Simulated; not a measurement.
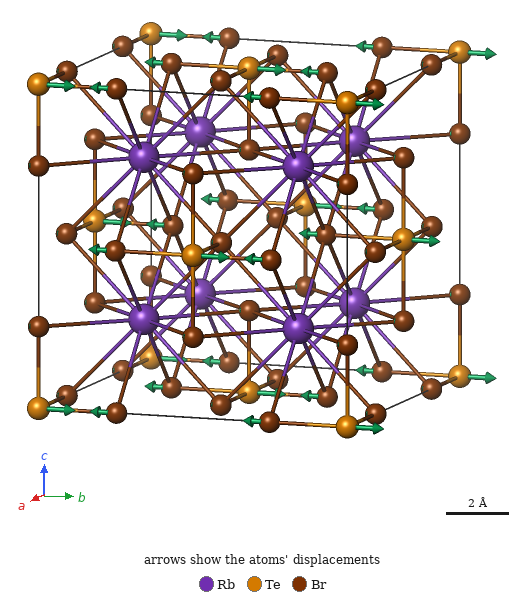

One vibrational mode of a crystal of Rb$_{2}$TeBr$_{6}$ at the zone centre. The green arrows are the displacements of the atoms (eigenvector over the root of the mass), of arbitrary overall length and sign. A ball-and-stick model of the conventional cell (4 times the calculation's cell), seen slightly off an axis. Lengths and directions refer to the drawn axes.

All numbers below come from DFT PBEsol, scalar-relativistic, plane waves, PAW.

Input
```yaml
crystal:
  lattice:
    - [0.0, 5.3576092999, 5.3576092999]
    - [5.3576092999, 0.0, 5.3576092999]
    - [5.3576092999, 5.3576092999, 0.0]
  atoms:
    - { symbol: Rb, position: [0.75, 0.75, 0.75] }
    - { symbol: Rb, position: [0.25, 0.25, 0.25] }
    - { symbol: Te, position: [0.0, 0.0, 0.0] }
    - { symbol: Br, position: [0.7478914782, 0.2521085218, 0.7478914782] }
    - { symbol: Br, position: [0.2521085218, 0.2521085218, 0.7478914782] }
    - { symbol: Br, position: [0.7478914782, 0.7478914782, 0.2521085218] }
    - { symbol: Br, position: [0.2521085218, 0.7478914782, 0.2521085218] }
    - { symbol: Br, position: [0.2521085218, 0.7478914782, 0.7478914782] }
    - { symbol: Br, position: [0.7478914782, 0.2521085218, 0.2521085218] }
basis:
  ecutwfc: 420
kpoints:
  mp_grid: { grid: [6, 6, 6] }
hamiltonian:
  xc: pbesol
scf:
  occupations: { method: gaussian, width: 0.05 }
output:
  eigenvalues: true
phonons:
  method: fd
  supercell: [1, 1, 1]
  amplitude: 0.02
  eigenvectors: true
  dielectric: false
```

Command:
```bash
dft run input.yaml --threads 2 --pin off --max-ram 5120MiB --backend cpu --events-out ev --progress --plain --runs-dir out
```

Frequencies are those without the non-analytic (LO–TO) term.

Q: What mode is this, and where does it lie in the spectrum?

A: This is the T₁u mode (triply degenerate; one member of the set is drawn) at 196 cm⁻¹, the highest optical level (1 lower level is imaginary, so the structure is unstable), infrared-active by symmetry. The Rb atoms stay at rest; it stretches short Br–Te bonds (2.70 Å); the kinetic energy is shared as Te 63 %, Br 37 %.

Run time: a run of the PBEsol phonon calculation behind this took 43 s on 2 threads of AMD EPYC 9R45 (Zen 5), with a peak memory of 1.1 GiB. The host was shared, and the program was a development build.
